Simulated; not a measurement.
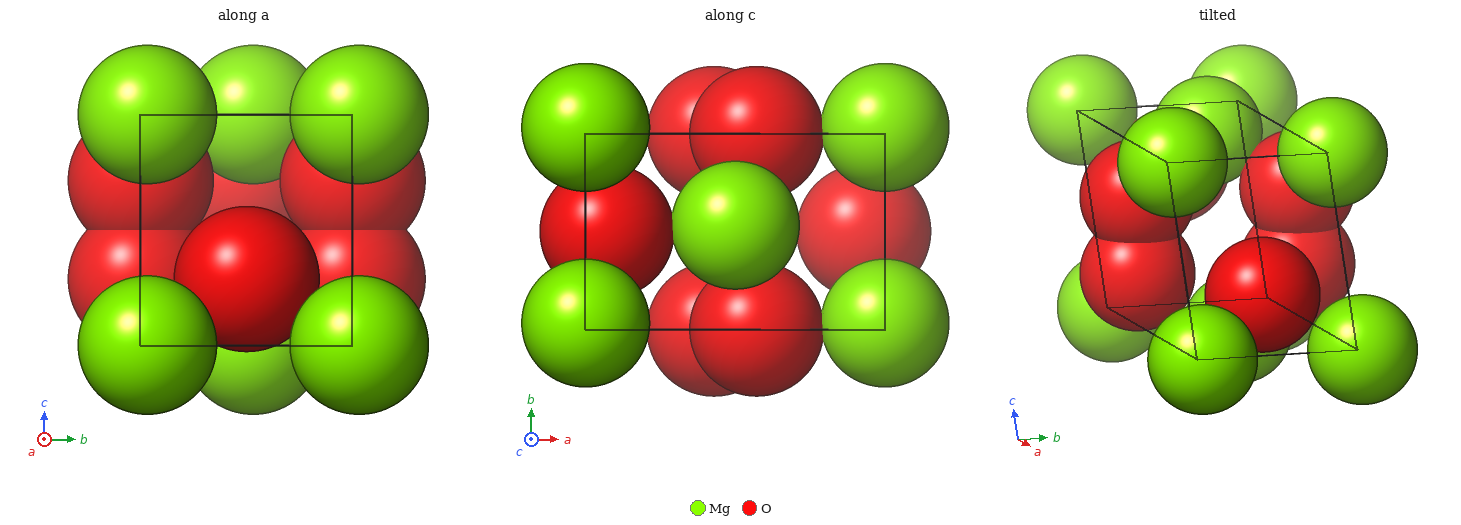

Space-filling representation of a periodic structure, projected along the a axis, along the c axis and slightly off an axis. Atoms at the boundary of the conventional unit cell (the box) are drawn once for each face, edge or corner they touch.

Caption:

The stoichiometry is MgO₂. Space group: C2 (No. 5). Lattice: base-centred monoclinic. It has 6 atoms to the cell (2 Mg, 4 O).

Its origin is a structure listed in the Materials Project. The cell was then strained or its atoms displaced on purpose. A calculation with the program used it as input.

At this level of theory the run's own cell isn't at rest (stretched, at -4 GPa and force components up to 0.8 eV/Å), so its distances can differ from those at equilibrium, the more so the softer the solid.

Timing: the PBEsol single point behind this (3 atoms in its input) took 14 s (wall time) on one thread of Arm Neoverse V2, with a peak memory of 0.49 GiB. The host was shared with other jobs. The program was a development build.
